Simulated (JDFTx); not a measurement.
Fe: geometry relaxation (part 2 of 2)

Continued. System: Fe (Im-3m, 1 atom in the cell). Method: Kohn-Sham DFT of a periodic cell, PBE, PseudoDojo-SR-PBE-0.5-stringent, spin-polarised (JDFTx 1.7.0 (patched build)); cutoff 1605.47 eV, 8×8×8 k-mesh, fermi-dirac of 0.05 eV, collinear spins. The structure derives from an entry of the Crystallography Open Database.

Geometry of the input (Å; fractional positions):
```
-1.4430  1.4430  1.4430
1.4430  -1.4430  1.4430
1.4430  1.4430  -1.4430
Fe 0.0000  0.0000  0.0000
```

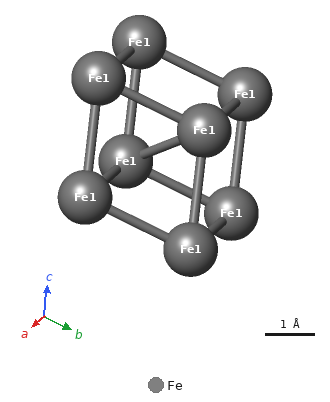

Figure 1. The geometry at step 3 of the log (ball-and-stick view of the cell of the calculation, seen slightly off an axis; atoms are numbered from 1 in the order of the input).

### What the program printed, continued
```
-------- Electronic minimization -----------
Will mix electronic density at each iteration.
	FillingsUpdate:  mu: +0.636048831  nElectrons: 16.000000  magneticMoment: [ Abs: 2.45150  Tot: +2.29814 ]
	FillingsUpdate:  mu: +0.664593076  nElectrons: 16.000000  magneticMoment: [ Abs: 2.54298  Tot: +2.38473 ]
SCF: Cycle:  0   F: -123.019669960697541   dF: -5.049e-04   |Residual|: 1.423e-02   |deigs|: 3.495e-04
	FillingsUpdate:  mu: +0.668340830  nElectrons: 16.000000  magneticMoment: [ Abs: 2.50474  Tot: +2.35153 ]
SCF: Cycle:  1   F: -123.019745994215839   dF: -7.603e-05   |Residual|: 5.763e-03   |deigs|: 2.839e-03
	FillingsUpdate:  mu: +0.667216598  nElectrons: 16.000000  magneticMoment: [ Abs: 2.49584  Tot: +2.34971 ]
SCF: Cycle:  2   F: -123.019764969104699   dF: -1.897e-05   |Residual|: 7.597e-04   |deigs|: 1.114e-03
	FillingsUpdate:  mu: +0.667400161  nElectrons: 16.000000  magneticMoment: [ Abs: 2.49203  Tot: +2.34898 ]
SCF: Cycle:  3   F: -123.019765481793542   dF: -5.127e-07   |Residual|: 2.828e-04   |deigs|: 1.428e-04
	FillingsUpdate:  mu: +0.667417741  nElectrons: 16.000000  magneticMoment: [ Abs: 2.49160  Tot: +2.34869 ]
SCF: Cycle:  4   F: -123.019765496636381   dF: -1.484e-08   |Residual|: 1.101e-04   |deigs|: 1.422e-05
	FillingsUpdate:  mu: +0.667427143  nElectrons: 16.000000  magneticMoment: [ Abs: 2.49157  Tot: +2.34865 ]
SCF: Cycle:  5   F: -123.019765499628036   dF: -2.992e-09   |Residual|: 3.424e-05   |deigs|: 6.067e-05
	FillingsUpdate:  mu: +0.667425425  nElectrons: 16.000000  magneticMoment: [ Abs: 2.49159  Tot: +2.34868 ]
SCF: Cycle:  6   F: -123.019765500357678   dF: -7.296e-10   |Residual|: 7.848e-06   |deigs|: 2.316e-05
	FillingsUpdate:  mu: +0.667425305  nElectrons: 16.000000  magneticMoment: [ Abs: 2.49160  Tot: +2.34868 ]
SCF: Cycle:  7   F: -123.019765500508058   dF: -1.504e-10   |Residual|: 6.228e-06   |deigs|: 1.139e-05
SCF: Converged (|Delta E|<1.000000e-09 for 2 iters).

Setting wave functions to eigenvectors of Hamiltonian
# Lattice vectors:
R =
[     -2.68544      2.68544      2.68544  ]
[      2.68544     -2.68544      2.68544  ]
[      2.68544      2.68544     -2.68544  ]
unit cell volume = 77.4653

# Strain tensor in Cartesian coordinates:
[   -0.0151945            0            0  ]
[            0   -0.0151945            0  ]
[            0            0   -0.0151945  ]

# Stress tensor in Cartesian coordinates [Eh/a0^3]:
[ -4.10894e-05            0            0  ]
[            0 -4.10894e-05            0  ]
[            0            0 -4.10894e-05  ]

# Ionic positions in lattice coordinates:
ion Fe   0.000000000000000   0.000000000000000   0.000000000000000 1

# Forces in Cartesian coordinates:
force Fe  -0.000000000000000  -0.000000000000000   0.000000000000000 1

# Energy components:
   Eewald =      -86.7309711343958156
       EH =       31.8091883355823057
     Eloc =     -105.5268474843387878
      Enl =       -8.7552650569442942
      Exc =      -18.2198990232976641
 Exc_core =        3.6176065940579418
       KE =       60.7866610217322858
-------------------------------------
     Etot =     -123.0195267476040186
       TS =        0.0002387529040413
-------------------------------------
        F =     -123.0197655005080577

LatticeMinimize: Iter:   2  F: -123.019765500508058  |grad|_K:  1.274e-03  alpha:  1.000e+00  linmin:  1.000e+00

#--- Lowdin population analysis ---
# oxidation-state Fe +0.225
# magnetic-moments Fe +2.435

-------- Electronic minimization -----------
Will mix electronic density at each iteration.
	FillingsUpdate:  mu: +0.667425305  nElectrons: 16.000000  magneticMoment: [ Abs: 2.50624  Tot: +2.36247 ]
	FillingsUpdate:  mu: +0.662773795  nElectrons: 16.000000  magneticMoment: [ Abs: 2.49172  Tot: +2.34868 ]
SCF: Cycle:  0   F: -123.019772382641079   dF: -1.235e-05   |Residual|: 1.912e-03   |deigs|: 3.356e-05
	FillingsUpdate:  mu: +0.662197652  nElectrons: 16.000000  magneticMoment: [ Abs: 2.49563  Tot: +2.35146 ]
SCF: Cycle:  1   F: -123.019774356559793   dF: -1.974e-06   |Residual|: 8.930e-04   |deigs|: 4.643e-04
	FillingsUpdate:  mu: +0.662361481  nElectrons: 16.000000  magneticMoment: [ Abs: 2.49660  Tot: +2.35173 ]
SCF: Cycle:  2   F: -123.019774849665524   dF: -4.931e-07   |Residual|: 1.036e-04   |deigs|: 1.600e-04
	FillingsUpdate:  mu: +0.662352641  nElectrons: 16.000000  magneticMoment: [ Abs: 2.49720  Tot: +2.35185 ]
SCF: Cycle:  3   F: -123.019774853801039   dF: -4.136e-09   |Residual|: 3.833e-05   |deigs|: 9.080e-06
	FillingsUpdate:  mu: +0.662349577  nElectrons: 16.000000  magneticMoment: [ Abs: 2.49725  Tot: +2.35188 ]
SCF: Cycle:  4   F: -123.019774854413740   dF: -6.127e-10   |Residual|: 1.511e-05   |deigs|: 9.606e-06
	FillingsUpdate:  mu: +0.662348001  nElectrons: 16.000000  magneticMoment: [ Abs: 2.49725  Tot: +2.35188 ]
SCF: Cycle:  5   F: -123.019774854515219   dF: -1.015e-10   |Residual|: 5.348e-06   |deigs|: 5.518e-06
SCF: Converged (|Delta E|<1.000000e-09 for 2 iters).

Setting wave functions to eigenvectors of Hamiltonian
# Lattice vectors:
R =
[     -2.69069      2.69069      2.69069  ]
[      2.69069     -2.69069      2.69069  ]
[      2.69069      2.69069     -2.69069  ]
unit cell volume = 77.9203

# Strain tensor in Cartesian coordinates:
[   -0.0132698            0            0  ]
[            0   -0.0132698            0  ]
[            0            0   -0.0132698  ]

# Stress tensor in Cartesian coordinates [Eh/a0^3]:
[  3.72387e-08            0            0  ]
[            0  3.72387e-08            0  ]
[            0            0  3.72387e-08  ]

# Ionic positions in lattice coordinates:
ion Fe   0.000000000000000   0.000000000000000   0.000000000000000 1

# Forces in Cartesian coordinates:
force Fe   0.000000000000000   0.000000000000000   0.000000000000000 1

# Energy components:
   Eewald =      -86.5617953924952985
       EH =       31.9062405530756870
     Eloc =     -105.7902736339177636
      Enl =       -8.7577490711708386
      Exc =      -18.2179228741158141
 Exc_core =        3.6176066949739045
       KE =       60.7843552475052249
-------------------------------------
     Etot =     -123.0195384761448736
       TS =        0.0002363783703505
-------------------------------------
        F =     -123.0197748545152194

LatticeMinimize: Iter:   3  F: -123.019774854515219  |grad|_K:  1.161e-06  alpha:  1.000e+00  linmin:  1.000e+00

#--- Lowdin population analysis ---
# oxidation-state Fe +0.226
# magnetic-moments Fe +2.439

-------- Electronic minimization -----------
Will mix electronic density at each iteration.
	FillingsUpdate:  mu: +0.662348001  nElectrons: 16.000000  magneticMoment: [ Abs: 2.49724  Tot: +2.35187 ]
	FillingsUpdate:  mu: +0.662352004  nElectrons: 16.000000  magneticMoment: [ Abs: 2.49725  Tot: +2.35188 ]
SCF: Cycle:  0   F: -123.019774854542234   dF: -3.396e-12   |Residual|: 1.367e-06   |deigs|: 2.418e-06
	FillingsUpdate:  mu: +0.662352214  nElectrons: 16.000000  magneticMoment: [ Abs: 2.49725  Tot: +2.35188 ]
SCF: Cycle:  1   F: -123.019774854571708   dF: -2.947e-11   |Residual|: 1.552e-06   |deigs|: 9.798e-05
SCF: Converged (|Delta E|<1.000000e-09 for 2 iters).

Setting wave functions to eigenvectors of Hamiltonian
# Lattice vectors:
R =
[     -2.69069      2.69069      2.69069  ]
[      2.69069     -2.69069      2.69069  ]
[      2.69069      2.69069     -2.69069  ]
unit cell volume = 77.92

# Strain tensor in Cartesian coordinates:
[   -0.0132713            0            0  ]
[            0   -0.0132713            0  ]
[            0            0   -0.0132713  ]

# Stress tensor in Cartesian coordinates [Eh/a0^3]:
[ -4.08958e-08            0            0  ]
[            0 -4.08958e-08            0  ]
[            0            0 -4.08958e-08  ]

# Ionic positions in lattice coordinates:
ion Fe   0.000000000000000   0.000000000000000   0.000000000000000 1

# Forces in Cartesian coordinates:
force Fe  -0.000000000000000  -0.000000000000000  -0.000000000000000 1

# Energy components:
   Eewald =      -86.5619317163349109
       EH =       31.9061461345179467
     Eloc =     -105.7900320276380768
      Enl =       -8.7577347061982866
      Exc =      -18.2179217245129870
 Exc_core =        3.6176066948252785
       KE =       60.7843288705336562
-------------------------------------
     Etot =     -123.0195384748073906
       TS =        0.0002363797643169
-------------------------------------
        F =     -123.0197748545717076

LatticeMinimize: Iter:   4  F: -123.019774854571708  |grad|_K:  1.275e-06  alpha:  1.000e+00  linmin:  1.000e+00

#--- Lowdin population analysis ---
# oxidation-state Fe +0.226
# magnetic-moments Fe +2.439

-------- Electronic minimization -----------
Will mix electronic density at each iteration.
	FillingsUpdate:  mu: +0.662352214  nElectrons: 16.000000  magneticMoment: [ Abs: 2.49725  Tot: +2.35188 ]
	FillingsUpdate:  mu: +0.662349394  nElectrons: 16.000000  magneticMoment: [ Abs: 2.49724  Tot: +2.35188 ]
SCF: Cycle:  0   F: -123.019774854553063   dF: +6.679e-13   |Residual|: 1.494e-06   |deigs|: 3.034e-05
	FillingsUpdate:  mu: +0.662349820  nElectrons: 16.000000  magneticMoment: [ Abs: 2.49725  Tot: +2.35188 ]
SCF: Cycle:  1   F: -123.019774854558392   dF: -5.329e-12   |Residual|: 4.967e-07   |deigs|: 9.145e-06
	FillingsUpdate:  mu: +0.662349728  nElectrons: 16.000000  magneticMoment: [ Abs: 2.49725  Tot: +2.35188 ]
SCF: Cycle:  2   F: -123.019774854558818   dF: -4.263e-13   |Residual|: 1.153e-07   |deigs|: 2.543e-06
SCF: Converged (|Delta E|<1.000000e-09 for 2 iters).

Setting wave functions to eigenvectors of Hamiltonian
LatticeMinimize: 	Wolfe criterion not satisfied: alpha: 1  (E-E0)/|gdotd0|: 1.55899  gdotd/gdotd0: -2.2287 (taking cubic step)

-------- Electronic minimization -----------
Will mix electronic density at each iteration.
	FillingsUpdate:  mu: +0.662349728  nElectrons: 16.000000  magneticMoment: [ Abs: 2.49724  Tot: +2.35187 ]
	FillingsUpdate:  mu: +0.662351515  nElectrons: 16.000000  magneticMoment: [ Abs: 2.49725  Tot: +2.35188 ]
SCF: Cycle:  0   F: -123.019774854571082   dF: -6.395e-13   |Residual|: 6.365e-07   |deigs|: 8.328e-07
	FillingsUpdate:  mu: +0.662351719  nElectrons: 16.000000  magneticMoment: [ Abs: 2.49725  Tot: +2.35188 ]
SCF: Cycle:  1   F: -123.019774854573640   dF: -2.558e-12   |Residual|: 2.031e-07   |deigs|: 8.117e-06
SCF: Converged (|Delta E|<1.000000e-09 for 2 iters).

Setting wave functions to eigenvectors of Hamiltonian
# Lattice vectors:
R =
[     -2.69069      2.69069      2.69069  ]
[      2.69069     -2.69069      2.69069  ]
[      2.69069      2.69069     -2.69069  ]
unit cell volume = 77.92

# Strain tensor in Cartesian coordinates:
[   -0.0132712            0            0  ]
[            0   -0.0132712            0  ]
[            0            0   -0.0132712  ]

# Stress tensor in Cartesian coordinates [Eh/a0^3]:
[  6.52265e-08            0            0  ]
[            0  6.52265e-08            0  ]
[            0            0  6.52265e-08  ]

# Ionic positions in lattice coordinates:
ion Fe   0.000000000000000   0.000000000000000   0.000000000000000 1

# Forces in Cartesian coordinates:
force Fe   0.000000000000000  -0.000000000000000   0.000000000000000 1

# Energy components:
   Eewald =      -86.5619225932955061
       EH =       31.9061594328021876
     Eloc =     -105.7900596539767406
      Enl =       -8.7577363980853971
      Exc =      -18.2179228386713277
 Exc_core =        3.6176066948352261
       KE =       60.7843368816493808
-------------------------------------
     Etot =     -123.0195384747422054
       TS =        0.0002363798314315
-------------------------------------
        F =     -123.0197748545736403

LatticeMinimize: Iter:   5  F: -123.019774854573640  |grad|_K:  2.034e-06  alpha:  1.219e-01  linmin:  1.000e+00
LatticeMinimize: Converged (|Delta F|<1.000000e-06 for 2 iters).

#--- Lowdin population analysis ---
# oxidation-state Fe +0.226
# magnetic-moments Fe +2.439

Dumping 'run.eigStats' ...
	eMin: -2.575792 at state 0 ( [ +0.000000 +0.000000 +0.000000 ] spin 1 )
	HOMO: +0.661569 at state 10 ( [ +0.125000 +0.125000 +0.125000 ] spin 1 )
	mu  : +0.662352
	LUMO: +0.663086 at state 28 ( [ +0.500000 +0.500000 +0.500000 ] spin 1 )
	eMax: +2.061107 at state 21 ( [ +0.250000 +0.250000 +0.250000 ] spin 1 )
	HOMO-LUMO gap: +0.001517
	Optical gap  : +0.014546 at state 42 ( [ +0.125000 +0.125000 -0.125000 ] spin -1 )
Done!
```

### Trajectory as extended XYZ (Å, eV, eV/Å), 6 frames, from step=0 to step=5
```
1
Lattice="-1.4430 1.4430 1.4430 1.4430 -1.4430 1.4430 1.4430 1.4430 -1.4430" Properties=species:S:1:pos:R:3:forces:R:3 step=0 energy=-3347.52781
Fe    0.0000    0.0000    0.0000    0.0000   0.0000   0.0000
1
Lattice="-1.4387 1.4387 1.4387 1.4387 -1.4387 1.4387 1.4387 1.4387 -1.4387" Properties=species:S:1:pos:R:3:forces:R:3 step=1 energy=-3347.53193
Fe    0.0000    0.0000    0.0000    0.0000   0.0000   0.0000
1
Lattice="-1.4211 1.4211 1.4211 1.4211 -1.4211 1.4211 1.4211 1.4211 -1.4211" Properties=species:S:1:pos:R:3:forces:R:3 step=2 energy=-3347.53835
Fe    0.0000    0.0000    0.0000    0.0000   0.0000   0.0000
1
Lattice="-1.4239 1.4239 1.4239 1.4239 -1.4239 1.4239 1.4239 1.4239 -1.4239" Properties=species:S:1:pos:R:3:forces:R:3 step=3 energy=-3347.53861
Fe    0.0000    0.0000    0.0000    0.0000   0.0000   0.0000
1
Lattice="-1.4239 1.4239 1.4239 1.4239 -1.4239 1.4239 1.4239 1.4239 -1.4239" Properties=species:S:1:pos:R:3:forces:R:3 step=4 energy=-3347.53861
Fe    0.0000    0.0000    0.0000    0.0000   0.0000   0.0000
1
Lattice="-1.4239 1.4239 1.4239 1.4239 -1.4239 1.4239 1.4239 1.4239 -1.4239" Properties=species:S:1:pos:R:3:forces:R:3 step=5 energy=-3347.53861
Fe    0.0000    0.0000    0.0000    0.0000   0.0000   0.0000
```

### Results in brief

```csv
quantity,value
outcome,converged
space group (tolerance 0.01 Å),Im-3m (229)
electrons treated,16
free energy,−3347.5386 eV
Fermi energy,18.024 eV
gap on the k-point mesh,none (metallic)
net moment of the cell,2.35 μB
integrated absolute moment,2.50 μB
pressure,0.00 GPa
final volume,11.55 Å³
largest force (length of the vector) at the end,under 0.001 eV/Å
final cell,"a = 2.466 Å, b = 2.466 Å, c = 2.466 Å, α = 109.47°, β = 109.47°, γ = 109.47°"
```

Points of doubt noted for this run: coarse mesh.

Hardware: one thread of Intel Xeon 6975P-C (Granite Rapids). The host was shared with other jobs.
